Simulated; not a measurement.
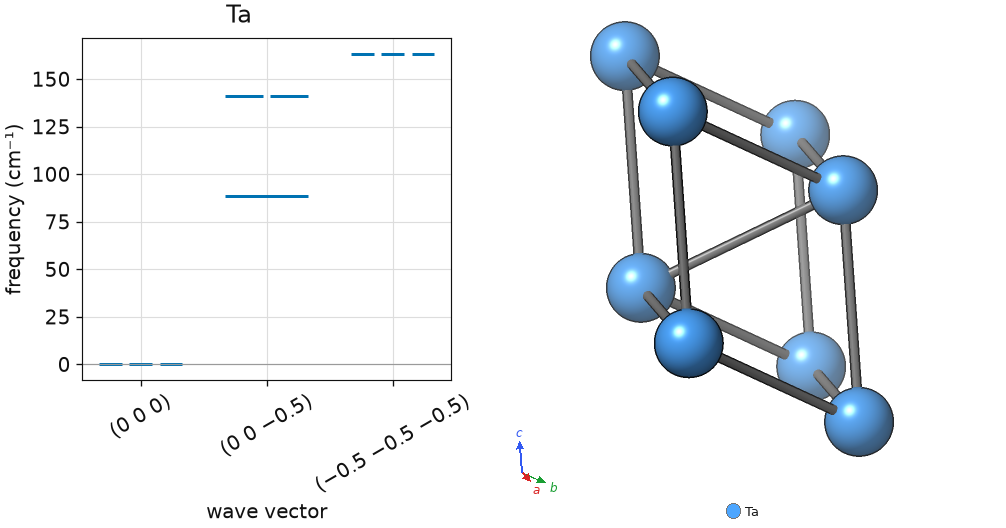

The plot gives the computed phonon frequencies at several wave vectors (in fractions of the reciprocal vectors of the given cell) for Ta, space group Im-3m (No. 229). Imaginary frequencies are drawn as negative. The cell is drawn beside the plot.

Starting cell:
```xyz
1
Lattice="-1.6609 1.6609 1.6609 1.6609 -1.6609 1.6609 1.6609 1.6609 -1.6609" Properties=species:S:1:pos:R:3 pbc="T T T"
Ta    0.0000    0.0000    0.0000
```

Calculation: harmonic phonon frequencies at the irreducible points of a q mesh with atoms at rest in the given cell, q in fractions of the reciprocal cell vectors, no long-range term at q = 0, imaginary frequencies are negative, the first points where there are many; plane waves with PAW datasets. Level: PBE, no spin polarisation.

```json
{"setting": "wave cutoff", "value": "420 eV"}
{"setting": "k mesh", "value": "20×20×20"}
{"setting": "occupations", "value": "Fermi–Dirac"}
{"setting": "smearing width", "value": "0.15 eV"}
{"setting": "pressure", "value": "0 GPa"}
{"setting": "phonon method", "value": "linear response"}
{"setting": "q mesh", "value": "2×2×2"}
```

Are there unstable modes?

No frequency is imaginary, so the structure is stable to these displacements at the wave vectors computed.

Where does the highest mode lie?

The highest mode among the wave vectors computed lies at 163.3 cm⁻¹, at (−0.5 −0.5 −0.5).

Limits of the calculation: levels loosely converged; metal sensitive to the k mesh.

Run time: the PBE phonon run behind this took 59 s on one thread of AMD EPYC 7R43 (Zen 3), with a peak memory of 1.2 GiB. Launch command: `dft run input.yaml --threads 1 --pin off --max-ram 3072MiB --backend cpu --events-out ev --progress --plain --runs-dir out`. The host was shared, and the program was a development build.
